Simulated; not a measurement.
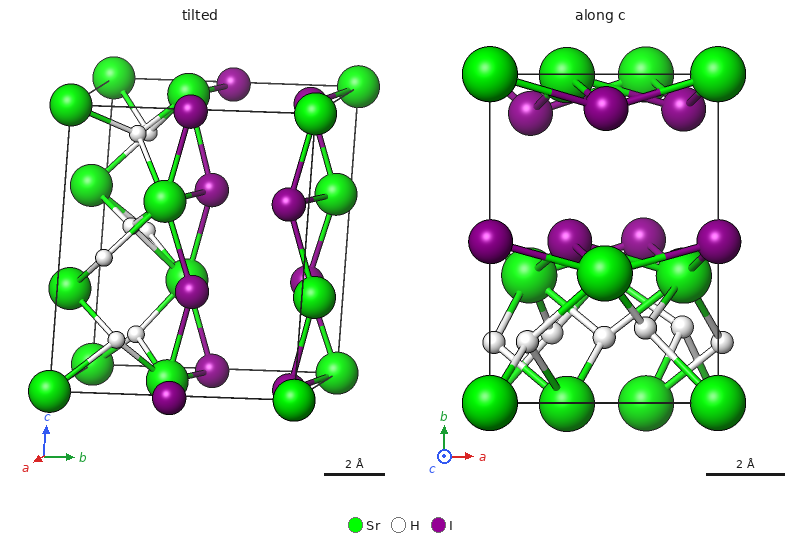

Ball-and-stick representation of a periodic structure, projected slightly off an axis and along the c axis. One unit cell is framed, with atoms on its boundary repeated.

- It has the composition SrHI.
- Apart from translations it has no symmetry (space group P1).
- One cell contains 6 Sr, 6 H, 6 I, 18 atoms in all.
- Each I atom has four Sr at about 3.1 to 3.3 Å around it.
- The contacts within bonding distance build SrHI layers parallel to (010).

The initial geometry was a structure as deposited in the Crystallography Open Database. The cell is a frame of a molecular-dynamics run on it. It was the input of a calculation with the program.

At this level of theory the cell isn't at rest (forces up to 1.6 eV/Å), so its distances can differ from those at equilibrium, the more so the softer the solid.
